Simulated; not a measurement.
**Geometry relaxation of C (part 2 of 2)**

C (slab, 6 atoms in the cell); DFT r2SCAN, scalar-relativistic, plane waves, PAW, no spin polarisation; cutoff 500 eV, 18×18×1 k-mesh, Gaussian smearing of 0.1 eV. The structure derives from a Materials Project entry.

Geometry of the input (Å; fractional positions):
```
2.4652  0.0000  0.0000
-1.2326  2.1349  0.0000
0.0000  0.0000  39.4883
C  0.0000  0.0000  0.4141
C  0.6667  0.3333  0.4141
C  0.0000  0.0000  0.5000
C  0.3333  0.6667  0.5000
C  0.0000  0.0000  0.5859
C  0.6667  0.3333  0.5859
```

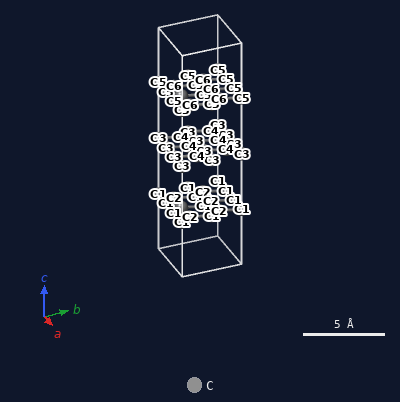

**Figure 1.** The geometry at step 2 of the log (ball-and-stick view of the 3 × 2 repeat of the cell, with the vacuum cut short, seen slightly off an axis; atoms are numbered from 1 in the order of the input).

**Output, continued**
```
SCF iter   1: F=—  HF=-1509.971801 eV  |F-HF|=—  |Δ(HF+E_count)|=         —  Δρ=1.56e-3  dr2=4.10e-3  dr2_τ=4.83e-3  ethr=1.75e-5  ⟨swp⟩=2.3  Hψ=4256  notcnv=0
preconditioner: auto → LDOS  [metal: Δε(μ)=0.008 eV  Ē_g=15.916 eV  σ=0.100 eV  W_gap=0.04  n_scr=22 (ndim 8)  ℏωp=12.7 eV  f_vac=0.723  D(μ)=0.28/eV (n_scr^D=6)  β→1.0]
SCF iter   2: F=—  HF=-1509.975093 eV  |F-HF|=—  |Δ(HF+E_count)|=   3.29e-3  Δρ=7.28e-4  dr2=4.54e-3  dr2_τ=5.62e-5  ethr=1.71e-5  ⟨swp⟩=3.1  Hψ=1438  notcnv=0
SCF iter   3: F=—  HF=-1509.973924 eV  |F-HF|=—  |Δ(HF+E_count)|=   1.17e-3  Δρ=1.62e-4  dr2=3.95e-5  dr2_τ=1.36e-6  ethr=1.71e-5  ⟨swp⟩=2.4  Hψ=1046  notcnv=0
SCF iter   4: F=—  HF=-1509.973926 eV  |F-HF|=—  |Δ(HF+E_count)|=   2.24e-6  Δρ=4.13e-5  dr2=2.69e-6  dr2_τ=3.79e-7  ethr=1.65e-7  ⟨swp⟩=3.0  Hψ=1358  notcnv=0
SCF iter   5: F=—  HF=-1509.973985 eV  |F-HF|=—  |Δ(HF+E_count)|=   5.82e-5  Δρ=1.30e-5  dr2=1.89e-7  dr2_τ=4.13e-8  ethr=1.12e-8  ⟨swp⟩=2.3  Hψ=1191  notcnv=0
SCF iter   6: F=—  HF=-1509.973985 eV  |F-HF|=—  |Δ(HF+E_count)|=   1.08e-7  Δρ=2.05e-6  dr2=6.49e-9  dr2_τ=9.83e-10  ethr=7.87e-10  ⟨swp⟩=2.9  Hψ=1298  notcnv=0
SCF iter   7: F=—  HF=-1509.973985 eV  |F-HF|=—  |Δ(HF+E_count)|=   1.08e-8  Δρ=5.42e-7  dr2=8.51e-10  dr2_τ=4.63e-11  ethr=2.70e-11  ⟨swp⟩=2.9  Hψ=1285  notcnv=0
SCF iter   8: F=—  HF=-1509.973985 eV  |F-HF|=—  |Δ(HF+E_count)|=  2.17e-10  Δρ=1.57e-7  dr2=5.53e-11  dr2_τ=8.57e-12  ethr=3.54e-12  ⟨swp⟩=2.8  Hψ=1272  notcnv=0
SCF iter   9: F=—  HF=-1509.973985 eV  |F-HF|=—  |Δ(HF+E_count)|=  1.64e-10  Δρ=4.24e-8  dr2=3.84e-12  dr2_τ=4.92e-13  ethr=1.00e-12  ⟨swp⟩=2.5  Hψ=1040  notcnv=0
SCF iter  10: F=-1509.973985 eV  HF=-1509.973985 eV  |F-HF|=3.59e-11  |Δ(HF+E_count)|=  2.64e-10  Δρ=5.55e-9  dr2=7.23e-14  dr2_τ=5.48e-15  ethr=1.00e-12  ⟨swp⟩=12.8  Hψ=4734  notcnv=0
SCF 4 converged in 10 iterations: F = -1509.973985 eV  dr2 = 7.23e-14
relax step   4: F+E_penalty+E_count = -1509.97398462 eV  Δ(F+E_penalty+E_count) = -3.663e-5 eV  max|allowed force component| = 4.926e-4 eV/Å  Δτ_max = 0.0107 Å  P = +0.024 N/m  Ω = 206.250 Å³  energy of the carried Pulay correction = +1.710e-4 eV  fix = [c, alpha, beta]  reactions: c +0.000 N/m  (10 SCF iters, accepted)
Crystal: 6 atoms, lattice volume = 206.256 Å³
iter 1 solved again at ethr=2.33e-6 eV; its pass at ethr=3.10e-3 eV (dr2=5.58e-4 eV) is discarded
SCF iter   1: F=—  HF=-1509.973640 eV  |F-HF|=—  |Δ(HF+E_count)|=         —  Δρ=5.68e-4  dr2=5.45e-4  dr2_τ=6.42e-4  ethr=2.33e-6  ⟨swp⟩=2.5  Hψ=4133  notcnv=0
SCF iter   2: F=—  HF=-1509.974082 eV  |F-HF|=—  |Δ(HF+E_count)|=   4.42e-4  Δρ=2.68e-4  dr2=6.13e-4  dr2_τ=7.50e-6  ethr=2.27e-6  ⟨swp⟩=3.2  Hψ=1216  notcnv=0
SCF iter   3: F=—  HF=-1509.973925 eV  |F-HF|=—  |Δ(HF+E_count)|=   1.58e-4  Δρ=5.92e-5  dr2=5.27e-6  dr2_τ=1.79e-7  ethr=2.27e-6  ⟨swp⟩=2.3  Hψ=948  notcnv=0
SCF iter   4: F=—  HF=-1509.973925 eV  |F-HF|=—  |Δ(HF+E_count)|=   9.38e-8  Δρ=1.56e-5  dr2=3.70e-7  dr2_τ=5.26e-8  ethr=2.20e-8  ⟨swp⟩=3.0  Hψ=1317  notcnv=0
SCF iter   5: F=—  HF=-1509.973986 eV  |F-HF|=—  |Δ(HF+E_count)|=   6.12e-5  Δρ=4.87e-6  dr2=2.33e-8  dr2_τ=5.02e-9  ethr=1.54e-9  ⟨swp⟩=2.4  Hψ=1169  notcnv=0
SCF iter   6: F=—  HF=-1509.973986 eV  |F-HF|=—  |Δ(HF+E_count)|=   2.04e-8  Δρ=7.40e-7  dr2=7.88e-10  dr2_τ=9.35e-11  ethr=9.72e-11  ⟨swp⟩=2.9  Hψ=1302  notcnv=0
SCF iter   7: F=-1509.973986 eV  HF=-1509.973986 eV  |F-HF|=5.84e-10  |Δ(HF+E_count)|=   1.41e-9  Δρ=1.78e-7  dr2=6.65e-11  dr2_τ=4.47e-12  ethr=2.13e-12  ⟨swp⟩=15.0  Hψ=5769  notcnv=0
SCF 5 converged in 7 iterations: F = -1509.973986 eV  dr2 = 6.65e-11
relax step   5: F+E_penalty+E_count = -1509.97398575 eV  Δ(F+E_penalty+E_count) = -1.127e-6 eV  max|allowed force component| = 2.428e-4 eV/Å  Δτ_max = 0.0039 Å  P = +0.002 N/m  Ω = 206.256 Å³  energy of the carried Pulay correction = +1.703e-4 eV  fix = [c, alpha, beta]  reactions: c +0.000 N/m  (7 SCF iters, dr2 threshold 5.11e-10 eV, accepted)
Initial wavefunctions: pseudopotential atomic-orbital guess (no wavefunctions were taken with the density)
iter 1 solved again at ethr=2.51e-7 eV; its pass at ethr=3.10e-3 eV (dr2=6.02e-5 eV) is discarded
SCF iter   1: F=—  HF=-1509.973757 eV  |F-HF|=—  |Δ(HF+E_count)|=         —  Δρ=9.62e-6  dr2=1.66e-8  dr2_τ=4.21e-8  ethr=2.51e-7  ⟨swp⟩=5.5  Hψ=8630  notcnv=0
eigensolver tolerance schedule: the retry pair's looser diagonalisation over-reported the residual by 3620.00 of it (diagonalisation noise at 0.41 of the residual, at the tolerance the schedule requests for it); recorded, not acted on — ethr = c·dr2/N_el stays at c = 1.0e-1
SCF iter   2: F=—  HF=-1509.973818 eV  |F-HF|=—  |Δ(HF+E_count)|=   6.10e-5  Δρ=6.49e-7  dr2=3.57e-10  dr2_τ=1.26e-10  ethr=6.93e-11  ⟨swp⟩=4.2  Hψ=1841  notcnv=0
SCF iter   3: F=—  HF=-1509.973818 eV  |F-HF|=—  |Δ(HF+E_count)|=  2.42e-10  Δρ=3.19e-7  dr2=1.82e-10  dr2_τ=2.33e-11  ethr=1.49e-12  ⟨swp⟩=3.0  Hψ=1295  notcnv=0
SCF iter   4: F=—  HF=-1509.973818 eV  |F-HF|=—  |Δ(HF+E_count)|=  5.64e-11  Δρ=7.34e-8  dr2=1.20e-11  dr2_τ=4.12e-12  ethr=1.00e-12  ⟨swp⟩=2.0  Hψ=1119  notcnv=0
iter 5 met the thresholds in force, and the SCF goes on: an eigenvalue changes by 2.16 meV, over its tolerance of 1.00 meV (output.eigenvalues, Limitations)
SCF iter   5: F=-1509.973818 eV  HF=-1509.973818 eV  |F-HF|=2.86e-11  |Δ(HF+E_count)|=  3.39e-10  Δρ=2.22e-8  dr2=9.44e-13  dr2_τ=1.82e-14  ethr=1.00e-12  ⟨swp⟩=15.5  Hψ=4681  notcnv=0
SCF iter   6: F=-1509.973818 eV  HF=-1509.973818 eV  |F-HF|=2.91e-11  |Δ(HF+E_count)|=  2.32e-11  Δρ=5.10e-9  dr2=6.18e-14  dr2_τ=1.17e-15  ethr=1.00e-12  ⟨swp⟩=7.4  Hψ=3651  notcnv=0
SCF 6 converged in 6 iterations: F = -1509.973818 eV  dr2 = 6.18e-14
relax step   6: F+E_penalty+E_count = -1509.97381841 eV  Δ(F+E_penalty+E_count) = +1.673e-4 eV  max|allowed force component| = 2.449e-4 eV/Å  Δτ_max = 0.0000 Å  P = +0.007 N/m  Ω = 206.256 Å³  fix = [c, alpha, beta]  reactions: c +0.000 N/m  stress off target by 7.36e-3 N/m on what of the cell is left free  SCF on the basis re-selected at this cell (its energy is not comparable with the rows above)  (6 SCF iters)
basis re-selected at this cell: Δ(F+E_penalty+E_count) = +1.673e-4 eV, ΔP = +0.005 N/m vs the last step (what re-selecting the basis moved, of the pressure what is left beyond the Pulay correction that the steps carried, after the strain that the cell walked since its last selection, with what the two solves' SCF thresholds leave and, on support functions, any second-order correction that the steps lacked; it is no measure of the basis error at this ecutwfc). This SCF's stress stands 7.36e-3 N/m from its target on what of the cell is left free (relax.cell.stress_2d_tol is 2.00e-2 N/m) and its largest allowed force component is 2.45e-4 eV/Å (relax.f_tol is 5.00e-3 eV/Å): within both
WARN: The output density's exchange-correlation potential varies sharply where the density is thin. Do not read a vacuum level from v_tot or v_xc, or from such a field of the output density. On a cell that repeats whose density bears no net charge and no dipole along the vacuum's axis use v_es (v_loc + v_h of the components); under efield.dipole_correction with no amplitude use v_es + v_field, which holds any external_charges[].barrier, or the levels of the report's work_function block, which leave it out; under a non-zero efield.amplitude the vacuum is tilted and has no level; on a cell that repeats and bears such a dipole with no correction it is tilted too, and efield.dipole_correction with no amplitude gives each side of its ramp a level where efield: is served; in a cell that repeats whose density bears a net charge (total_charge, or a fill off its count) it is curved and has none; of a slab under crystal.periodic whose density bears no net charge use v_es, which has a level on each side, short of where the two are joined; of another it falls or rises all the way out and has none; of a slab beside external_charges read slab_vacuum_level instead, which it has where they leave it neutral. The grid or the basis barely resolves most such structure, and the values can differ between equally converged runs; as a rule a tighter scf.convergence.dr2_threshold does not remove it. Where the density itself ripples (under the LDA too) a higher basis.ecutwfc lessens it. The files hold the spikes' plane waves up to the density's cutoff. Files: v_tot_of_output_density and the like, and their columns of v_z.tsv (output.write_potential); v_xc_of_output_density and the like, and their columns of v_comp_z.tsv (output.write_potential_components). Measured: with its Gaussian average of σ = 0.25 Å subtracted twice, the exchange-correlation potential is over 0.1 eV at 10718 of the grid points where the equally averaged density (valence and model cores) is under 1e-3 e/Å³, and 0.447 eV at the most among them, at an averaged density of 1.1e-9 e/Å³. The input density's (outcome.potential() and, of a run that writes arrays, v_tot and v_xc) is over 0.1 eV, so measured, at 3278 points of its own thin density, 0.400 eV at the most. See output.write_potential in the manual, Limitations
SCF converged after 6 iterations
an eigenvalue changed by more than its tolerance at an iteration that met the thresholds in force, so the SCF went on 1 time: the last check found none over its tolerance
Free energy (F): -1509.973818 eV
Harris-Foulkes:  -1509.973818 eV  (|F-HF|=2.91e-11)
Internal energy: -1509.972429 eV  (E = F + TS)
E sigma→0 (E₀):  -1509.973124 eV
Entropy (-TS):   -0.001389 eV (-0.231 meV/atom)
Fermi energy:    -4.279448 eV
--- Per-component energies (eV) ---
  E_band       = -337.299307
  E_kinetic    = 545.214013
  E_local      = -66047.158877  (includes V_loc(G=0)·N_el)
  E_nonlocal   = 161.698820
  E_hartree    = 32706.920119
  E_xc         = -283.219074
  E_vxc        = -392.440152  (∫ρ·V_xc dr)
  E_paw        = -605.277846  (= ΣΔE_a)
  E_vpaw       = -40.528277  (= ΣTr[D̂ρ^β])
  E_aug_tail   = 0.000032  (compensation charges beyond the density's cutoff)
  E_vtau       = 22.074872  (kinetic-family band-sum trace: ∫τ·v_τ [+ j·A + Jᵃ·Aᵃ] dr)
  E_ewald      = 32011.999025
  E_core_change = -0.148642  (= ΣΔE_core)
  E_smearing   = -0.001389  (= −TS)
  E_closure    = -0.000000  (closes the sum)
  Σ components = -1509.973818   (vs F -1509.973818, Δ=0.00e0)
--- Forces (eV/Å), atoms counted from 1 ---
  atom   1  C      0.00000000     0.00000000     0.00006691
  atom   2  C      0.00000000    -0.00000000    -0.00024492
  atom   3  C      0.00000000    -0.00000000    -0.00000000
  atom   4  C      0.00000000     0.00000000     0.00000000
  atom   5  C     -0.00000000     0.00000000    -0.00006691
  atom   6  C      0.00000000    -0.00000000     0.00024492
  max |Σ_I F_I| component: 1.48e-16 eV/Å
--- 2D stress c σ (N/m, compression-positive) ---
        0.007360      -0.000000      -0.000000
       -0.000000       0.007360      -0.000000
       -0.000000      -0.000000       0.000000
  P = ½ c Tr σ = 0.0074 N/m
--- Band table (eV; the first three rows and the last of 37) ---
  k-point 0: bands = ["-25.2046", "-25.1392", "-25.0621", "-12.9452", "-12.4253", "-11.8424", "-7.5264", "-7.5264", "-7.5249", "-7.5249", "-7.5140", "-7.5140", "-0.5360 (-0.5366°)", "-0.3024 (-0.3058°)", "0.3914", "0.5414", "1.0694", "1.7269"]
  k-point 1: bands = ["-25.1267", "-25.0616", "-24.9849", "-12.8511", "-12.3326", "-11.7513", "-7.8492", "-7.8464", "-7.8343", "-7.6946", "-7.6923", "-7.6805", "-0.4365 (-0.4372°)", "-0.2016 (-0.2050°)", "0.4923", "0.6433", "1.1671", "1.8275"]
  k-point 2: bands = ["-24.8936", "-24.8294", "-24.7536", "-12.5698", "-12.0552", "-11.4792", "-8.7336", "-8.7274", "-8.7120", "-8.1406", "-8.1366", "-8.1232", "-0.1382 (-0.1387°)", "0.1008 (0.0975°)", "0.7948", "0.9489", "1.4601", "2.1291"]
  k-point 36: bands = ["-17.8479", "-17.8079", "-17.8067", "-17.8063", "-17.7965", "-17.7586", "-15.4605", "-15.4595", "-15.4510", "-4.6386", "-4.2864", "-4.2830", "-4.2753", "-4.2731", "-3.8863", "6.5367", "6.6383", "6.9750"]
  ° read free of the cell's end (the report's vacuum.weakly_bound_levels)
--- Relaxed structure (5 steps of the walk, 5 accepted, 1 SCFs on fresh bases) ---
  F+E_penalty+E_count = -1509.97381841 eV   max|allowed force component| = 2.449e-4 eV/Å   (the final SCF, on the basis selected at the relaxed cell)
  cell:  # Å, volume = 206.2563 Å³
    - [2.4558613717032696, 2.1374282190954856e-34, 6.741170937398432e-82]
    - [-1.2279306858516348, 2.1268383360679297, 6.694240961603857e-82]
    - [1.0798358591074953e-80, 1.861650124521897e-80, 39.4883459114]
  atoms:
    - { symbol: C, position: [-1.752491371005192e-17, -1.2335811384544452e-17, 0.4108167446596215] }
    - { symbol: C, position: [0.6666666666666666, 0.3333333333333333, 0.41081403406956396] }
    - { symbol: C, position: [-1.850371707924007e-17, -1.2335811384544443e-17, 0.5] }
    - { symbol: C, position: [0.3333333333333333, 0.6666666666666667, 0.5] }
    - { symbol: C, position: [-1.9482520448428207e-17, -1.233581138454446e-17, 0.5891832553403786] }
    - { symbol: C, position: [0.6666666666666666, 0.3333333333333333, 0.589185965930436] }
```

**Trajectory as extended XYZ (Å, eV, eV/Å), 6 frames, from step=1 to step=6**
```
6
Lattice="2.4652 0.0000 0.0000 -1.2326 2.1349 0.0000 0.0000 0.0000 39.4883" Properties=species:S:1:pos:R:3:forces:R:3 step=1 energy=-1509.96339
C     0.0000    0.0000   16.3529    0.0000   0.0000  -0.0221
C     1.2326    0.7116   16.3524    0.0000   0.0000  -0.0141
C     0.0000    0.0000   19.7442    0.0000   0.0000   0.0000
C     0.0000    1.4233   19.7442    0.0000   0.0000   0.0000
C     0.0000    0.0000   23.1355    0.0000   0.0000   0.0221
C     1.2326    0.7116   23.1359    0.0000   0.0000   0.0141
6
Lattice="2.4588 0.0000 0.0000 -1.2294 2.1294 0.0000 0.0000 0.0000 39.4883" Properties=species:S:1:pos:R:3:forces:R:3 step=2 energy=-1509.97288
C     0.0000    0.0000   16.1716    0.0000   0.0000   0.0038
C     1.2294    0.7098   16.1715    0.0000   0.0000   0.0051
C     0.0000    0.0000   19.7442    0.0000   0.0000   0.0000
C     0.0000    1.4196   19.7442    0.0000   0.0000   0.0000
C     0.0000    0.0000   23.3167    0.0000   0.0000  -0.0038
C     1.2294    0.7098   23.3169    0.0000   0.0000  -0.0051
6
Lattice="2.4559 0.0000 0.0000 -1.2279 2.1269 0.0000 0.0000 0.0000 39.4883" Properties=species:S:1:pos:R:3:forces:R:3 step=3 energy=-1509.97395
C     0.0000    0.0000   16.2079    0.0000   0.0000   0.0017
C     1.2279    0.7090   16.2078    0.0000   0.0000   0.0006
C     0.0000    0.0000   19.7442    0.0000   0.0000   0.0000
C     0.0000    1.4179   19.7442    0.0000   0.0000   0.0000
C     0.0000    0.0000   23.2805    0.0000   0.0000  -0.0017
C     1.2279    0.7090   23.2805    0.0000   0.0000  -0.0006
6
Lattice="2.4558 0.0000 0.0000 -1.2279 2.1268 0.0000 0.0000 0.0000 39.4883" Properties=species:S:1:pos:R:3:forces:R:3 step=4 energy=-1509.97399
C     0.0000    0.0000   16.2186    0.0000   0.0000   0.0001
C     1.2279    0.7089   16.2185    0.0000   0.0000   0.0005
C     0.0000    0.0000   19.7442    0.0000   0.0000   0.0000
C     0.0000    1.4179   19.7442    0.0000   0.0000   0.0000
C     0.0000    0.0000   23.2698    0.0000   0.0000  -0.0001
C     1.2279    0.7089   23.2699    0.0000   0.0000  -0.0005
6
Lattice="2.4559 0.0000 0.0000 -1.2279 2.1268 0.0000 0.0000 0.0000 39.4883" Properties=species:S:1:pos:R:3:forces:R:3 step=5 energy=-1509.97399
C     0.0000    0.0000   16.2225    0.0000   0.0000   0.0001
C     1.2279    0.7089   16.2224    0.0000   0.0000  -0.0002
C     0.0000    0.0000   19.7442    0.0000   0.0000   0.0000
C     0.0000    1.4179   19.7442    0.0000   0.0000   0.0000
C     0.0000    0.0000   23.2659    0.0000   0.0000  -0.0001
C     1.2279    0.7089   23.2660    0.0000   0.0000   0.0002
6
Lattice="2.4559 0.0000 0.0000 -1.2279 2.1268 0.0000 0.0000 0.0000 39.4883" Properties=species:S:1:pos:R:3:forces:R:3 step=6 energy=-1509.97382
C     0.0000    0.0000   16.2225    0.0000   0.0000   0.0001
C     1.2279    0.7089   16.2224    0.0000   0.0000  -0.0002
C     0.0000    0.0000   19.7442    0.0000   0.0000   0.0000
C     0.0000    1.4179   19.7442    0.0000   0.0000   0.0000
C     0.0000    0.0000   23.2659    0.0000   0.0000  -0.0001
C     1.2279    0.7089   23.2660    0.0000   0.0000   0.0002
```

**Key numbers**

| quantity | value |
| --- | --- |
| outcome | converged |
| electrons treated | 24 |
| free energy | −1509.9738 eV |
| vacuum level above the Fermi level, top face | 4.28 eV |
| vacuum level above the Fermi level, bottom face | 4.28 eV |
| Fermi energy | −4.279 eV |
| gap on the k-point mesh | 0.008 eV |
| final volume | 206.26 Å³ |
| vacuum level above the Fermi level (upper face) | 4.28 eV |
| largest force (length of the vector) at the end | under 0.001 eV/Å |
| hardware | 1 thread of Intel Xeon (Granite Rapids), 192 GiB of memory available, shared host |
| wall time | 2.1 min |
| peak memory | 0.82 GiB |

Warnings of the run: the exchange-correlation potential is rough where the density is thin.
